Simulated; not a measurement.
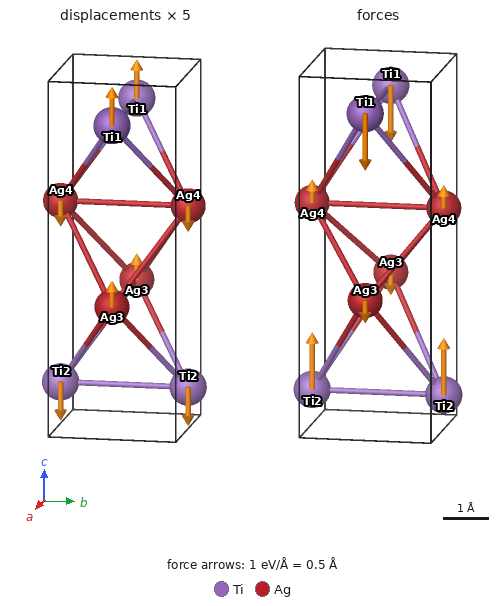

Left: a symmetric starting cell of TiAg, with orange arrows for the displacements applied to it (without the part that the change of the cell carries along). Right: the displaced structure with the computed forces. Besides, the cell is strained by +1.6 % along c and +3.1 % across it (volume +8.1 %). The picture is a ball-and-stick view of the cell of the calculation, seen slightly off an axis.

The calculation used DFT PBE, scalar-relativistic, plane waves, PAW. Set-up: plane-wave cutoff 420 eV; k-point mesh 14 × 14 × 6; occupations gaussian; smearing width 0.1 eV; no spin polarisation.

Where do the forces point?

Answer. Atoms are displaced by up to 0.18 Å (root mean square over those that move 0.15 Å) relative to the cell: Ag3 0.12 Å along +c, Ti2 0.18 Å along −c. No relaxation follows. The starting cell wasn't computed here and needn't be at equilibrium, so the pressure needn't be due to the change alone. The pressure is −0.1 GPa (not all of it need come from the change, since the unchanged cell can be under pressure at this level too). The principal stresses (compression positive) are 2.1 GPa along c and −1.2 GPa across it. The largest forces, 2.6 eV/Å, act on Ti1 and Ti2; on Ti1 it points along −c. The forces point straight back along the displacements (cosine −0.98). Some distances before and after: Ag–Ti 2.928 → 3.217 Å, Ti–Ti 2.794 → 2.635 Å, Ag–Ag 2.907 → 2.815 to 2.995 Å, Ti–Ti 2.904 → 2.995 Å. The space group stays P4/nmm (No. 129).

Timing: the PBE single point behind this (4 atoms in its input) took 33 s on one thread (processor not recorded). The command was `dft run input.yaml --threads 1 --pin off --max-ram 1331MiB --backend cpu --events-out ev --progress --plain --runs-dir out`. The program was a development build.
